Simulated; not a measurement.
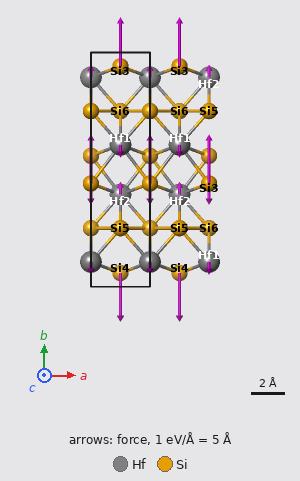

Starting geometry of solid HfSi₂ (set up in Cmcm) (coarse preliminary run) with the computed forces as purple arrows. A ball-and-stick model of the conventional cell (2 times the calculation's cell), repeated 2 × 1 × 1 with one cell outlined, seen along the c axis. Lengths and directions refer to the drawn axes.

All numbers below come from DFT PBEsol, scalar-relativistic, plane waves, PAW.

Input file:
```yaml
crystal:
  lattice:
    - [1.836, -7.285, 0.0]
    - [1.836, 7.285, 0.0]
    - [0.0, 0.0, 3.641]
  atoms:
    - { symbol: Hf, position: [0.894, 0.106, 0.75] }
    - { symbol: Hf, position: [0.106, 0.894, 0.25] }
    - { symbol: Si, position: [0.559, 0.441, 0.75] }
    - { symbol: Si, position: [0.441, 0.559, 0.25] }
    - { symbol: Si, position: [0.25, 0.75, 0.75] }
    - { symbol: Si, position: [0.75, 0.25, 0.25] }
basis:
  ecutwfc: 420
kpoints:
  mp_grid: { grid: [6, 6, 6] }
hamiltonian:
  xc: pbesol
scf:
  occupations: { method: gaussian, width: 0.1 }
output:
  forces: true
  stress: true
  eigenvalues: true
relax:
  adjacent_minimum: "off"
  f_tol: 0.05
  max_steps: 80
  cell: { stress_tol: 0.5 }
```

Launched with:
```bash
dft run input.yaml --threads 2 --pin off --max-ram 5120MiB --backend cpu --events-out ev --progress --plain --runs-dir out
```

What follows when this structure is relaxed?

It isn't relaxed: the largest force vector, on Si atoms, is 0.61 eV/Å. The atoms end up moving mostly along the starting forces (cosine between the two patterns 0.97). The largest moves relative to the cell, 0.050 Å, are those of Si3 and Si4. Si3 goes along +b. By element the largest moves are Si 0.050 Å, Hf 0.026 Å. Cell: a 3.672 → 3.670 Å (−0.1 %), b 14.570 → 14.300 Å (−1.9 %), c 3.641 → 3.629 Å (−0.3 %). Volume −2.2 %. Some distances before and after: Hf1–Hf2 3.585 → 3.488 Å, Hf1–Si3 3.025 → 2.929 Å, Si3–Si4 2.504 → 2.411 Å, Hf1–Si6 2.778 → 2.764 Å. The space group stays Cmcm (No. 63). The energy falls by 11.4 meV per atom in 4 accepted moves (6 points after the start). The largest force component goes from 0.61 to 0.0034 eV/Å. Pressure: −2.86 GPa at the start and −0.01 GPa at the end. The line search rejected the trial step at point 4 of the run, counted from 0. At 1 point the geometry stayed and the basis and grid were re-selected for the new cell (energy shift of 0.1 meV per atom at most each time).
